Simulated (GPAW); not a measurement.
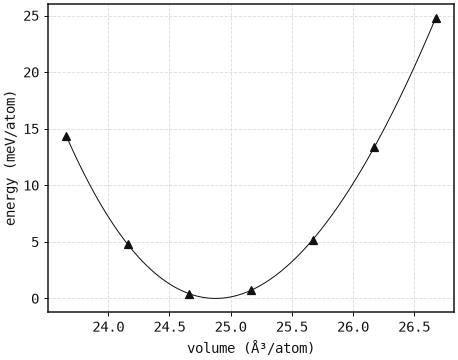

The plot gives the computed energy against volume.

How it was computed, with GPAW 26.7.0: PAW DFT in plane waves, on a grid or in atomic orbitals, no spin polarisation; energies at scaled volumes of the given cell, shape and fractions fixed, counted from the fit's minimum, third-order Birch-Murnaghan fit. Level: PBEsol with D3.

Question: For which of these solids was it computed?
A. KTaO₃, Pm-3m (No. 221)
B. InP, F-43m (No. 216)
C. GaN, F-43m (No. 216)

Answer: B, InP: energy from 0.40 meV/atom to 24.81 meV/atom, V0 24.88 Å³/atom, B0 69.8 GPa. The others give: KTaO₃, energy from 0.41 meV/atom to 32.45 meV/atom, V0 12.6 Å³/atom, B0 202 GPa; GaN, energy from −0.01 meV/atom to 56.61 meV/atom, V0 11.69 Å³/atom, B0 206 GPa.

Cost: 3 timed runs behind this (PBEsol+D3 equation of state; inputs of 2 to 5 atoms) needed 51 s to 2.8 min of wall time each, on one thread of various AMD EPYC and Intel Xeon processors. The hosts were shared with other jobs, which can slow a run.
